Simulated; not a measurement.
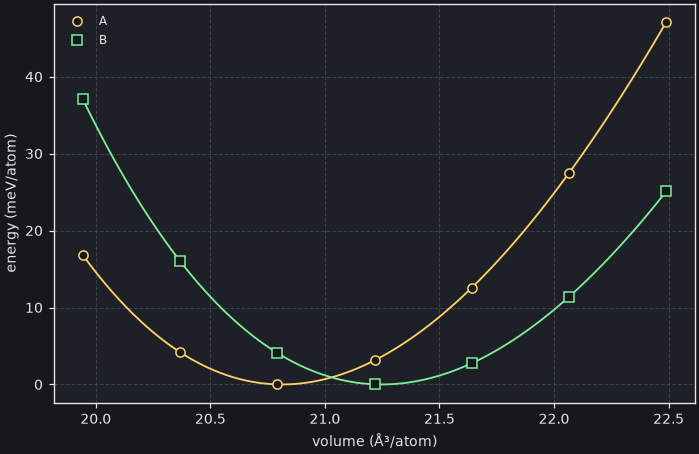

The figure compares two calculations of the energy against volume, each curve from its own zero. The first is for Sn₂Ir, space group Fm-3m (No. 225).

The cell holds 3 atoms.

Method: all-electron LAPW DFT, no spin polarisation; energies at scaled volumes of the given cell, shape and fractions fixed, counted from the fit's minimum, third-order Birch-Murnaghan fit. Level: PBEsol.

k mesh 7×7×7; occupations Fermi–Dirac; smearing width 0.05 eV; potentials all electron LAPW, scalar relativistic; program settings basis error eV/atom 0.002.

In the second, the level changes from PBEsol to LDA.

Which of A and B is the second calculation, and what did the change do?

A. The equilibrium volume falls from 21.25 to 20.81 Å³/atom (−2.1 %) and the bulk modulus rises from 127 to 134 GPa (+5.5 %).

V0 and the bulk modulus come from third-order Birch–Murnaghan fits.

Wall times with 3 atoms in the input: LDA equation of state, 53 s; PBEsol equation of state, 55 s. They ran on 2 threads of Arm Neoverse V2. The times give a sense of scale, and aren't a controlled comparison. The hosts were shared, and the program was a development build.
